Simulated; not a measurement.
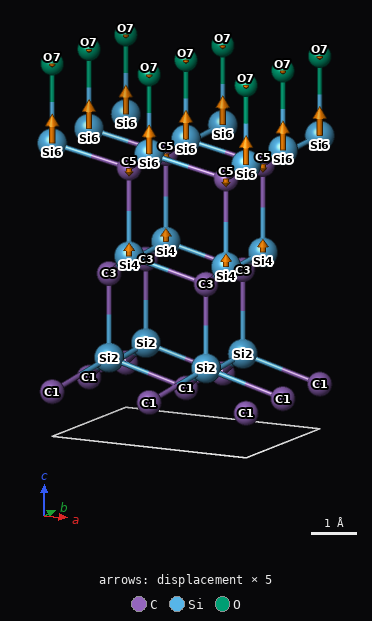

This is a constrained relaxation of a slab of composition Si3C3O (cut from the F-43m phase). The starting structure is drawn; orange arrows show the displacements, 5 times their true length.

Style: ball-and-stick. Shown: the 2 × 2 repeat of the cell, outlined in the plane, without the vacuum, slightly off an axis.

Case: O put at a top Si site. The slab is the (1 1 1) face of SiC with O on it. 3 atoms are held fixed.

These are results of DFT PBEsol, scalar-relativistic, plane waves, PAW, not measurements. Settings: plane-wave cutoff 420 eV; k-point mesh 9 × 9 × 1; occupations gaussian; smearing width 0.05 eV; collinear spin; dipole correction; atoms relaxed in a fixed cell; force threshold 0.03 eV/Å; at most 70 steps.

**Atoms of which element are displaced furthest, and by how much?**

Silicon: up to 0.13 Å, against 0.04 Å for carbon.

**What did the optimiser do to the structure, and how much energy did it gain?**

Si6 moves most: 0.13 Å along the normal (+c). By element the largest moves are Si 0.13 Å, C 0.04 Å, O 0.02 Å. The lattice vectors keep their values. Near-neighbour distances that change, for instance: Si6–O7 1.780 → 1.629 Å, Si4–C5 1.973 → 1.873 Å, C5–Si6 1.850 → 1.904 Å, C3–Si4 1.870 → 1.890 Å. Among the angles between lasting bonds that change: Si4–C5–Si6 105.9° → 110.9°, C5–Si6–O7 105.9° → 110.9°, C5–Si6–C5 112.8° → 108.0°. The energy falls by 0.388 eV per cell of the calculation in 4 accepted moves (5 points after the start). The largest force component left free by the constraints goes from 3.9 to 0.014 eV/Å. 1 step only repeated the SCF at the same geometry. The run took 53 s on 1 thread of Intel(R) Xeon(R) 6975P-C (Granite Rapids), with other jobs on the host, peak memory 0.53 GiB.

Limits of the set-up: the periodic images lie only 3.1 Å apart, so the values are limited by the cell's size.
